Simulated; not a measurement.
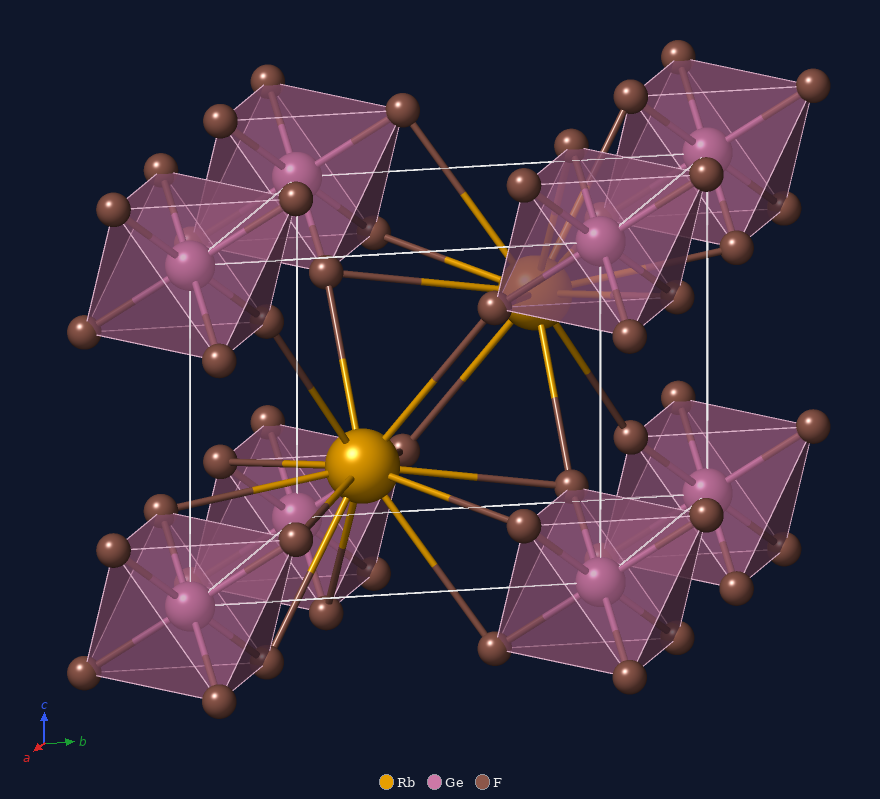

The figure gives a polyhedral picture of the atoms, viewed slightly off an axis. The parallelepiped is the conventional unit cell. A few atoms beyond the faces are included.

Rb$_{2}$GeF$_{6}$, space group P-3m1 (No. 164), a = 5.826 Å, b = 5.826 Å, c = 4.773 Å, α = 90.00°, β = 90.00°, γ = 120.00°. The model was built from a structure as deposited in the Crystallography Open Database. Earlier steps of the study, as a rule a relaxation of our own, may have changed the cell and positions, so they can lie some per cent off the listed ones. The program was used for an electronic-structure calculation on it.

This one geometry was computed with an electronic-structure code (DFT, plane waves, PAW) at five levels of theory: HSE06, PBE, PBE with spin-orbit coupling, PBE0 and r2SCAN. It was relaxed beforehand with r2SCAN.

Which level gives the highest pressure at this volume, and what does that say about its equilibrium volume?

Answer. Highest: PBE (4.5 GPa) and PBE with spin-orbit coupling (4.5 GPa), which points to the largest equilibrium volume. Lowest, with the smallest volume: r2SCAN (0.0 GPa). Levels within 0.5 GPa of each other can't be told apart.

How does the band gap change with the level of theory?

Answer. PBE with spin-orbit coupling: a gap of 6.34 eV, indirect, though the smallest direct gap is only 9 meV larger; PBE: a gap of 6.35 eV, indirect; r2SCAN: a gap of 7.25 eV, indirect; HSE06: a gap of 8.69 eV, indirect; PBE0: a gap of 9.47 eV, indirect.

Collect the results in a table.

Answer.
| level | cutoff (eV) | k-mesh of the run's cell | gap (eV) | pressure (GPa) |
| --- | --- | --- | --- | --- |
| HSE06 | 420 | 6×6×4 | 8.69 | 1.0 |
| PBE | 420 | 6×6×6 | 6.35 | 4.5 |
| PBE with spin-orbit coupling | 420 | 6×6×6 | 6.34 | 4.5 |
| PBE0 | 420 | 6×6×4 | 9.47 | 0.9 |
| r2SCAN | 500 | 6×6×6 | 7.25 | 0.0 |

Gaps are taken on the k-mesh, the band path or extra points of each run.

Timing: 5 timed runs behind this (inputs of 9 atoms) took 8.5 s to 2.2 min of wall time each (median 29 s), on 2 threads of AMD EPYC 7R13 (Zen 3), plus one NVIDIA H100 GPU for 3 of the runs. For example: PBE band structure, 8.5 s on 2 threads; r2SCAN single point, 9.4 s on 2 threads; PBE0 single point, 89 s on one NVIDIA H100 GPU, with 2 threads; HSE06 single point, 2.2 min on one NVIDIA H100 GPU, with 2 threads. This isn't a like-for-like benchmark. The hosts were shared with other jobs. The program was a development build.
